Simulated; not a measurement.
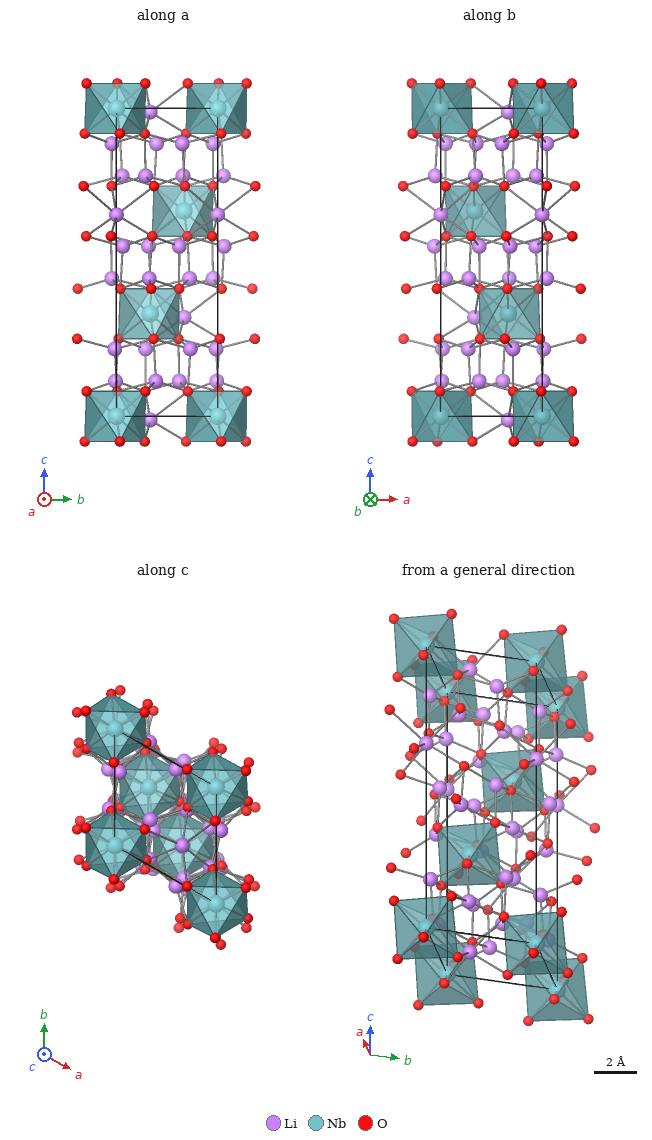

Crystal structure, polyhedral style, seen along the a axis, along the b axis, along the c axis and from a general direction. The frame is the conventional unit cell; atoms at its boundary are shown with their periodic copies. Some neighbours outside the box are added.

Cell constants: a = 5.610 Å, b = 5.610 Å, c = 14.774 Å, α = 90.00°, β = 90.00°, γ = 120.00°.

The composition is Li7NbO6.

What lattice type does the structure have?

Answer. Rhombohedral (trigonal R) lattice; the crystal system is trigonal.

What lies around Nb?

Answer. Each Nb has six O in an octahedral arrangement at about 2.0 Å.

What lies around O?

Answer. Five Li and one Nb (about 1.9 to 2.4 Å to Li, 2.0 Å to Nb).

Describe the bonded network.

Answer. With all bonds counted the structure is a three-dimensional framework. Leaving out the bonds to Li, what remains is separate NbO6 groups.

How are the polyhedra built and linked?

Answer. The polyhedra are NbO6 octahedra; they share no atoms with one another.

The model was built from a structure listed in the Materials Project. Earlier steps of the study may have refined or changed the cell and positions. The program was used for an electronic-structure calculation on it.

Cost: the run behind this (14 atoms in its input) took 18 s of wall time on one thread of Intel Xeon Platinum 8259CL (Skylake/Cascade Lake), with a peak memory of 0.48 GiB. Command: `dft run input.yaml --threads 1 --pin off --max-ram 3072MiB --backend cpu --events-out ev --progress --plain --runs-dir out`. The host was shared, and the program was a development build.
